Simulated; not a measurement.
**Run report: ScCo$_{2}$, single-point calculation (part 2 of 2)**

The same run, continued: ScCo$_{2}$ (Fd-3m, 6 atoms in the cell); DFT PBE, spin-orbit coupling, plane waves, PAW; cutoff 420 eV, 10×10×10 k-mesh, Gaussian smearing of 0.1 eV. The structure derives from an entry of the Crystallography Open Database. It belongs to a series of runs on one base structure; here: spin axis: a_plus_b_plus_c conventional axis.

Geometry of the input (Å; fractional positions):
```
0.0000  3.4450  3.4450
3.4450  0.0000  3.4450
3.4450  3.4450  0.0000
Sc 0.5000  0.5000  0.5000
Sc 0.7500  0.7500  0.7500
Co 0.1250  0.1250  0.1250
Co 0.6250  0.1250  0.1250
Co 0.1250  0.1250  0.6250
Co 0.1250  0.6250  0.1250
```

Output, continued
```
--- Per-component energies (eV) ---
  E_band       = -1364.042693
  E_kinetic    = 2348.444331
  E_local      = -14910.793506  (includes V_loc(G=0)·N_el)
  E_nonlocal   = 1974.365795
  E_hartree    = 6247.361210
  E_xc         = -848.859307
  E_vxc        = -1084.600201  (∫ρ·V_xc dr)
  E_paw        = -7971.150181  (= ΣΔE_a)
  E_vpaw       = -2186.182473  (= ΣTr[D̂ρ^β])
  E_aug_tail   = 0.000373  (compensation charges beyond the density's cutoff)
  E_ewald      = -11618.820427
  E_smearing   = -0.029457  (= −TS)
  E_closure    = 0.000000  (closes the sum)
  Σ components = -24779.481169   (vs F -24779.481169, Δ=0.00e0)
--- Forces (eV/Å), atoms counted from 1 ---
  atom   1  Sc    -0.00000131    -0.00000131    -0.00000131
  atom   2  Sc     0.00000131     0.00000131     0.00000131
  atom   3  Co    -0.00000000    -0.00000000     0.00000000
  atom   4  Co     0.00000000     0.00000000    -0.00000000
  atom   5  Co     0.00000000    -0.00000000    -0.00000000
  atom   6  Co     0.00000000     0.00000000    -0.00000000
  max |Σ_I F_I| component: 3.49e-18 eV/Å
--- Stress (GPa, compression-positive) ---
        0.298219       0.004186       0.004186
        0.004186       0.298219       0.004186
        0.004186       0.004186       0.298219
  P = ⅓ Tr σ = 0.2982 GPa (2.982 kbar)
--- Band table (eV; the first three rows and the last of 116) ---
  k-point 0: bands = ["-79.8664", "-79.8193", "-79.8193", "-79.8184", "-78.5269", "-78.4780", "-78.4780", "-78.4776", "-44.1459", "-44.1194", "-44.0503", "-43.9862", "-43.8110", "-43.6899", "-43.6888", "-43.6219", "-42.5623", "-42.5474", "-42.4513", "-42.4100", "-41.8799", "-41.8682", "-41.8509", "-41.7433", "-41.5897", "-41.4732", "-41.4483", "-41.3751", "-41.2443", "-41.2114", "-41.1595", "-41.0900", "-33.5100", "-33.3918", "-33.3250", "-33.2085", "-12.5375", "-12.4767", "-12.2943", "-12.2347", "-12.0905", "-12.0070", "-11.9461", "-11.8956", "-11.8347", "-11.7542", "-11.6946", "-11.6449", "8.0315", "8.1075", "11.2192", "11.7413", "11.7495", "11.7576", "11.8534", "12.4761", "12.4852", "12.4949", "12.5806", "12.6000", "12.6213", "12.7573", "12.7575", "13.3375", "13.3577", "13.3757", "13.6035", "13.6036", "14.4415", "14.4513", "14.4698", "14.4841", "14.5119", "14.5440", "14.5474", "14.5697", "15.0392", "15.0393", "15.2617", "15.2617", "15.4361", "15.4427", "15.4493", "15.4670", "15.4894", "15.4993", "15.6274", "15.6329", "15.6385", "15.6950", "15.7111", "15.7116", "15.7439", "15.7759", "15.7964", "15.8085", "15.8146", "16.7632", "16.7873", "16.9299", "16.9467", "16.9639", "17.3953", "17.4060", "17.4199", "17.5515", "17.5665", "17.5792"]
  k-point 1: bands = ["-79.8655", "-79.8200", "-79.8192", "-79.8184", "-78.5260", "-78.4788", "-78.4779", "-78.4776", "-44.1438", "-44.1181", "-44.0506", "-43.9883", "-43.8100", "-43.6896", "-43.6883", "-43.6233", "-42.5609", "-42.5463", "-42.4516", "-42.4128", "-41.8777", "-41.8679", "-41.8499", "-41.7453", "-41.5881", "-41.4728", "-41.4488", "-41.3766", "-41.2430", "-41.2113", "-41.1600", "-41.0935", "-33.5078", "-33.3939", "-33.3228", "-33.2106", "-12.5348", "-12.4752", "-12.3062", "-12.2429", "-12.0800", "-12.0045", "-11.9465", "-11.8941", "-11.8355", "-11.7518", "-11.6939", "-11.6470", "8.1401", "8.2141", "11.2606", "11.7585", "11.7747", "11.7809", "11.8881", "12.4819", "12.4943", "12.5023", "12.5542", "12.6206", "12.6349", "12.7772", "12.7778", "13.2883", "13.3844", "13.3970", "13.6220", "13.6224", "14.3455", "14.3626", "14.4143", "14.4289", "14.4616", "14.4782", "14.5045", "14.5278", "14.9443", "14.9460", "15.1410", "15.1768", "15.1847", "15.2484", "15.2506", "15.4941", "15.5727", "15.5752", "15.5798", "15.5908", "15.5965", "15.7272", "15.7355", "15.8324", "15.8349", "15.8806", "15.8965", "16.0588", "16.0670", "16.3045", "16.3886", "16.9417", "16.9858", "16.9969", "17.3697", "17.3770", "17.5253", "17.5362", "17.8688", "17.9565"]
  k-point 2: bands = ["-79.8631", "-79.8225", "-79.8192", "-79.8184", "-78.5235", "-78.4814", "-78.4779", "-78.4776", "-44.1387", "-44.1136", "-44.0516", "-43.9939", "-43.8075", "-43.6892", "-43.6866", "-43.6272", "-42.5584", "-42.5416", "-42.4530", "-42.4205", "-41.8730", "-41.8664", "-41.8463", "-41.7512", "-41.5837", "-41.4717", "-41.4504", "-41.3807", "-41.2397", "-41.2106", "-41.1614", "-41.1032", "-33.5015", "-33.4000", "-33.3166", "-33.2167", "-12.5271", "-12.4708", "-12.3351", "-12.2624", "-12.0597", "-11.9981", "-11.9473", "-11.8866", "-11.8398", "-11.7454", "-11.6928", "-11.6517", "8.4579", "8.5246", "11.3576", "11.8059", "11.8479", "11.8542", "11.9441", "12.4413", "12.4944", "12.5223", "12.5293", "12.6840", "12.6955", "12.8458", "12.8490", "13.1213", "13.4753", "13.4876", "13.6762", "13.6784", "14.0875", "14.0999", "14.1442", "14.2600", "14.2647", "14.4573", "14.4967", "14.5158", "14.7036", "14.7428", "14.7449", "14.8716", "14.9389", "14.9488", "14.9848", "14.9934", "15.2870", "15.6152", "15.6343", "15.7309", "15.7327", "15.8957", "15.9120", "15.9161", "15.9240", "16.0526", "16.1290", "16.1382", "16.1502", "16.4032", "16.4121", "16.9450", "17.0396", "17.0461", "17.2811", "17.2880", "17.4735", "17.4878", "18.4087", "18.4706"]
  k-point 115: bands = ["-79.8548", "-79.8299", "-79.8192", "-79.8192", "-78.5148", "-78.4897", "-78.4779", "-78.4779", "-44.1375", "-44.1186", "-44.0242", "-44.0066", "-43.7691", "-43.6901", "-43.6876", "-43.6664", "-42.5629", "-42.5486", "-42.4446", "-42.4170", "-41.8745", "-41.8524", "-41.8468", "-41.7636", "-41.4958", "-41.4689", "-41.4584", "-41.4547", "-41.2459", "-41.2233", "-41.1729", "-41.0934", "-33.4795", "-33.4215", "-33.2950", "-33.2378", "-12.5280", "-12.3982", "-12.3911", "-12.3474", "-12.1185", "-11.9232", "-11.8662", "-11.8650", "-11.8278", "-11.8058", "-11.7402", "-11.6165", "9.9331", "10.0166", "10.9336", "11.0967", "11.8412", "12.0807", "12.1045", "12.2939", "12.5199", "12.6157", "12.6420", "12.9390", "12.9816", "13.1100", "13.2580", "13.2714", "13.2854", "13.3335", "13.3520", "13.3650", "13.5289", "13.6407", "13.7688", "13.7869", "13.9643", "13.9778", "14.0844", "14.0937", "14.1532", "14.1579", "14.3951", "14.4512", "14.4517", "14.5067", "14.5378", "14.6338", "14.6752", "15.5667", "15.6127", "15.6952", "15.7281", "15.9840", "16.0262", "16.6842", "16.6888", "16.6979", "16.7162", "16.7536", "16.8831", "16.9256", "16.9453", "16.9583", "16.9636", "17.0093", "17.0463", "17.0657", "17.5538", "17.6049", "17.7704", "17.8599"]
--- Löwdin populations: 6 sites ---
  site symbol       q [e]
     0     Sc     10.8065
     1     Sc     10.8065
     2     Co     16.8386
     3     Co     16.8385
     4     Co     16.8385
     5     Co     16.8385
  spilling = 0.011477 (of n_electrons = 90.000000)
```

File populations.tsv
```
# site	symbol	l	j	q
# orbitals = lowdin
# n_electrons = 90.000000
# spilling = 0.011477
0	Sc	0_3S	0.5	1.961585
0	Sc	0_4S	0.5	0.832749
0	Sc	1_3P	0.5	1.996042
0	Sc	1_3P	1.5	3.991552
0	Sc	2_3D	1.5	0.818116
0	Sc	2_3D	2.5	1.206475
1	Sc	0_3S	0.5	1.961585
1	Sc	0_4S	0.5	0.832749
1	Sc	1_3P	0.5	1.996042
1	Sc	1_3P	1.5	3.991552
1	Sc	2_3D	1.5	0.818116
1	Sc	2_3D	2.5	1.206475
2	Co	0_3S	0.5	1.983087
2	Co	0_4S	0.5	0.949019
2	Co	1_3P	0.5	1.998674
2	Co	1_3P	1.5	3.997095
2	Co	2_3D	1.5	3.229556
2	Co	2_3D	2.5	4.681180
3	Co	0_3S	0.5	1.983087
3	Co	0_4S	0.5	0.949019
3	Co	1_3P	0.5	1.998677
3	Co	1_3P	1.5	3.997092
3	Co	2_3D	1.5	3.228220
3	Co	2_3D	2.5	4.682375
4	Co	0_3S	0.5	1.983087
4	Co	0_4S	0.5	0.949019
4	Co	1_3P	0.5	1.998677
4	Co	1_3P	1.5	3.997092
4	Co	2_3D	1.5	3.228220
4	Co	2_3D	2.5	4.682375
5	Co	0_3S	0.5	1.983087
5	Co	0_4S	0.5	0.949019
5	Co	1_3P	0.5	1.998677
5	Co	1_3P	1.5	3.997092
5	Co	2_3D	1.5	3.228220
5	Co	2_3D	2.5	4.682375
```

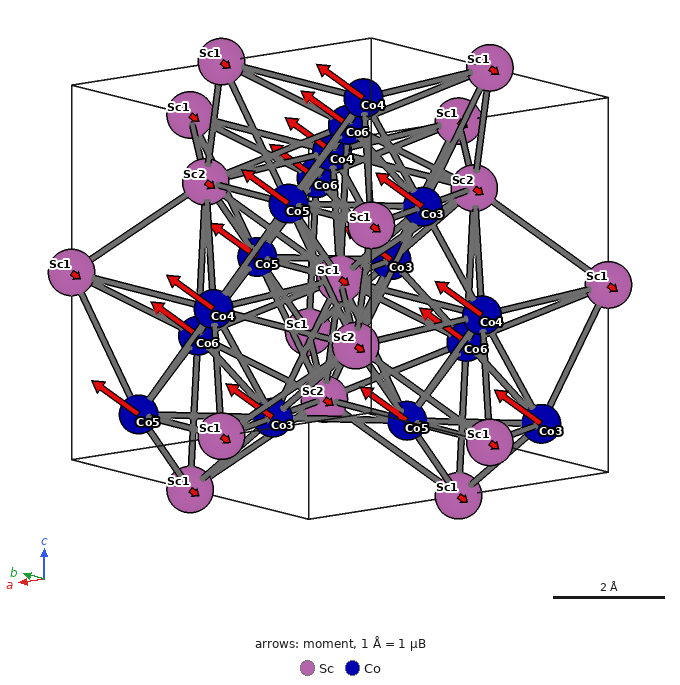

Figure 1. Magnetic moments of the sites as red arrows (ball-and-stick view of the cell 4 times as large as that of the calculation, set on its symmetry axes, seen at an oblique angle; atoms are numbered from 1 in the order of the input); small moments hardly show. Site moments: all 4 Co atoms (1.06 μB); Sc1, Sc2 (0.21 μB). They are counted near the atoms and needn't add up to the moment of the cell.

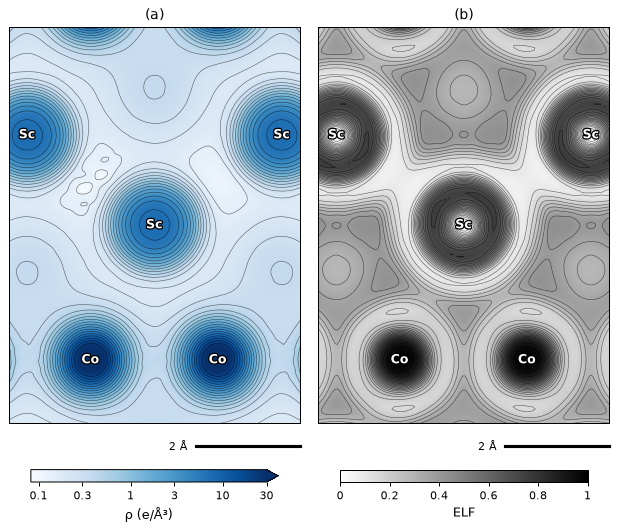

Figure 2. (a) valence charge density (pseudo); (b) ELF on the (101̄) plane of the calculation cell. Co–Co (2.44 Å): the density is about 0.4 e/Å³ at the midpoint; the ELF is about 0.30 at the midpoint; no localised pair between them. Sc–Co (2.86 Å): ρ is about 0.2 e/Å³ halfway; the ELF is about 0.25 at the midpoint (no shared electron pair). Sc–Sc (2.98 Å): ρ at the midpoint is about 0.12 e/Å³; the ELF is about 0.05 at the midpoint (no localised pair between them). Away from the nuclei the density in this plane falls to 0.08 e/Å³ at its lowest. The strong features right at Sc and Co lie inside the PAW spheres (semicore, d or f shells) and say nothing about bonding. In a PAW calculation such maps are meaningful between the atoms, not at the nuclei.

Summary

```json
{"quantity": "outcome", "value": "converged"}
{"quantity": "space group (tolerance 0.01 Å)", "value": "Fd-3m (227)"}
{"quantity": "electrons treated", "value": "90"}
{"quantity": "free energy", "value": "−24779.4812 eV"}
{"quantity": "Fermi energy", "value": "15.695 eV"}
{"quantity": "gap on the k-point mesh", "value": "none (metallic)"}
{"quantity": "net moment of the cell", "value": "3.52 μB"}
{"quantity": "integrated absolute moment", "value": "5.42 μB"}
{"quantity": "pressure", "value": "0.30 GPa"}
{"quantity": "largest force (length of the vector)", "value": "under 0.001 eV/Å"}
{"quantity": "wall time", "value": "8 min"}
{"quantity": "peak memory", "value": "1.9 GiB"}
```

The electronic state found may not be the lowest one.

Hardware: one thread of Intel Xeon Platinum 8581C (Emerald Rapids). The host was shared, and the program was a development build.
